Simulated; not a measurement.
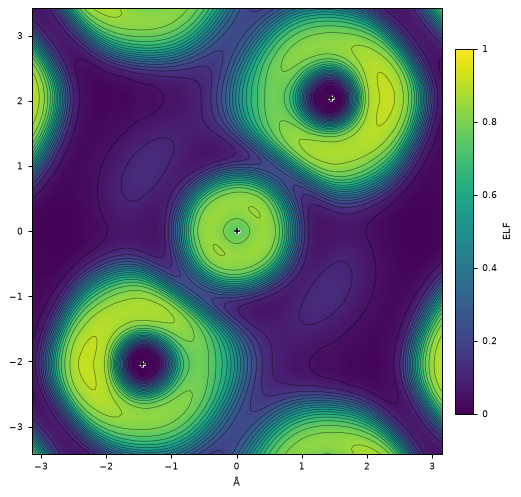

The electron localisation function on a plane through atoms (crosses mark nuclei in the plane).

Level of theory: DFT LDA, spin-orbit coupling, plane waves, PAW.

Candidates:
A. HfS2, a = 3.54 Å, b = 3.54 Å, c = 5.59 Å, α = 90.00°, β = 90.00°, γ = 120.00°. Space group P-3m1; a cell that goes back to a database of computed crystals (as listed there, or changed since), not necessarily the ambient phase.
B. WSe2, a = 3.28 Å, b = 3.28 Å, c = 43.46 Å, α = 90.00°, β = 90.00°, γ = 120.00°. 

Question: Which candidate gave the map?

Answer: Candidate A: HfS2 on the (110) plane of the conventional cell, which holds Hf and S. Hf–S (2.51 Å): the ELF peaks at about 0.85 in the valence shell of S, 0.8 Å from its nucleus, and is about 0.40 at the midpoint.

Run times: of two timed runs behind this (LDA single point with spin-orbit coupling), the shorter took 14 s of wall time and the longer 35 s, on 4 to 8 threads of Intel Xeon Platinum 8488C (Sapphire Rapids). Shared hosts; development build.
